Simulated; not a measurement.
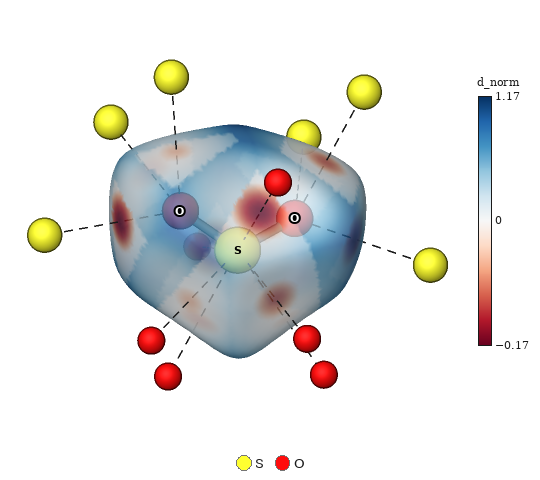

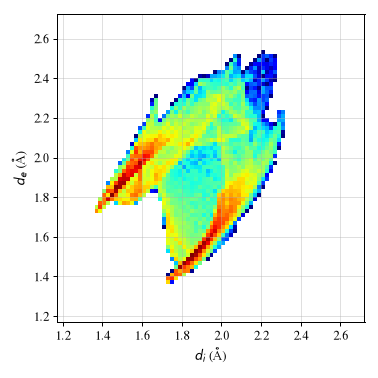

Hirshfeld surface computed for the SO2 molecule in SO2 (Aea2), coloured by d_norm. Dashed lines lead to the closest neighbours outside. The second picture is its fingerprint plot, coloured by area on a logarithmic scale (blue little, red much).

The surface is where the fragment's share of the procrystal density (the sum of the densities of spherically averaged neutral Hartree-Fock atoms) equals one half. d_i and d_e are the distances from the surface to the nearest nucleus inside and outside; d_norm adds both, each measured against its van der Waals radius (Alvarez: S 1.89 Å, O 1.50 Å), so red marks contacts shorter than the sum of radii, white equal and blue longer.

Source of the atomic positions: coordinates from a relaxation in a fixed cell with the program, DFT PBE+D3(BJ), scalar-relativistic, plane waves, PAW.

```cif
data_structure
_symmetry_space_group_name_H-M 'P 1'
_symmetry_Int_Tables_number 1
_cell_length_a 6.0700
_cell_length_b 5.9400
_cell_length_c 6.1400
_cell_angle_alpha 90.000
_cell_angle_beta 90.000
_cell_angle_gamma 90.000
_cell_volume 221.38
loop_
_atom_site_label
_atom_site_type_symbol
_atom_site_fract_x
_atom_site_fract_y
_atom_site_fract_z
_atom_site_occupancy
S1 S 0.00000 0.50000 0.49576 1
S2 S 0.50000 0.50000 0.99576 1
O1 O 0.13986 0.15232 0.12012 1
O2 O 0.86014 0.84768 0.12012 1
O3 O 0.36014 0.65232 0.12012 1
O4 O 0.63986 0.34768 0.12012 1
S3 S 0.00000 0.00000 0.99576 1
S4 S 0.50000 0.00000 0.49576 1
O5 O 0.13986 0.65232 0.62012 1
O6 O 0.86014 0.34768 0.62012 1
O7 O 0.36014 0.15232 0.62012 1
O8 O 0.63986 0.84768 0.62012 1
```

Question: Which contact with the surroundings is the closest relative to the atoms' sizes?

Answer: O···S at 3.10 Å, 92 % of the sum of the van der Waals radii.

Question: How is the surface shared among contacts (both directions of a pair summed)?

Answer: O···O 51 %, O···S 49 %.

Question: Give the size and shape of the surface.

Answer: It encloses about 52 Å³, has an area of about 72 Å² and a globularity of 0.94 (1 for a sphere).

Question: Where does the fingerprint reach closest to the origin?

Answer: The smallest d_i + d_e is about 3.1 Å, which belongs to the shortest contact, O···S at 3.10 Å; d_e runs from 1.37 to 2.51 Å.

Time and hardware: the PBE+D3(BJ) relaxation behind this (6 atoms in its input) needed 68 s of wall time on one thread of Arm Neoverse V2. Command: `dft run input.yaml --threads 1 --pin off --max-ram 2560MiB --backend cpu --events-out ev --progress --plain --runs-dir out`. The host was shared, so the time is rough. The program was a development build.
